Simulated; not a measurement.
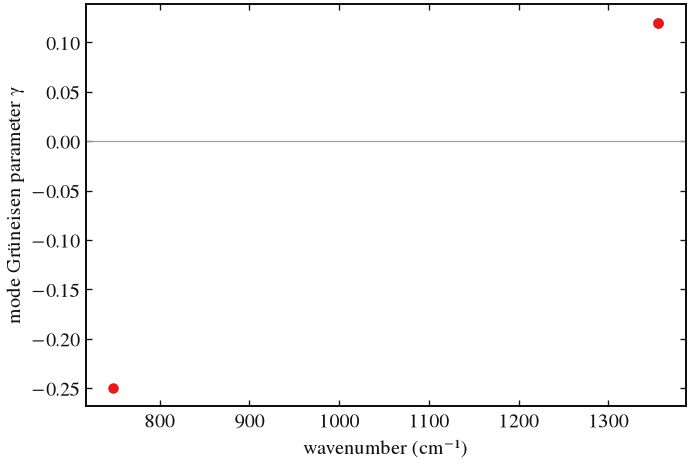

Plotted: mode Grüneisen parameters against frequency for BN, space group R3m (No. 160).

Starting cell:
```
CELL_PARAMETERS angstrom
1.25306 0.72345 3.29392
-1.25306 0.72345 3.29392
0.00000 -1.44690 3.29392
ATOMIC_POSITIONS crystal
B 0.99970 0.99970 0.99970
N 0.33274 0.33274 0.33274
```

Method: mode Grüneisen parameters, minus d ln(frequency) over d ln(volume), from cells at 0.98 and 1.02 times the rest volume with shape and atoms relaxed, modes matched by rank; plane waves with PAW datasets, Γ-centred k mesh. Level: PBE with D3(BJ), no spin polarisation.

```tsv
setting	value
wave cutoff	420 eV
k mesh	12×12×12
occupations	fixed
phonon method	linear response
q mesh	1×1×1
```

### What range do the mode Grüneisen parameters cover, and does any mode soften under pressure?

They run from −0.25 to 0.12; 1 of the 3 modes have negative values and soften under compression.

Timing: 6 timed runs behind this took 9.8 to 49 s of wall time each (median 32 s), on one thread of Arm Neoverse V2. The hosts were shared, so the times are rough. The program was a development build.
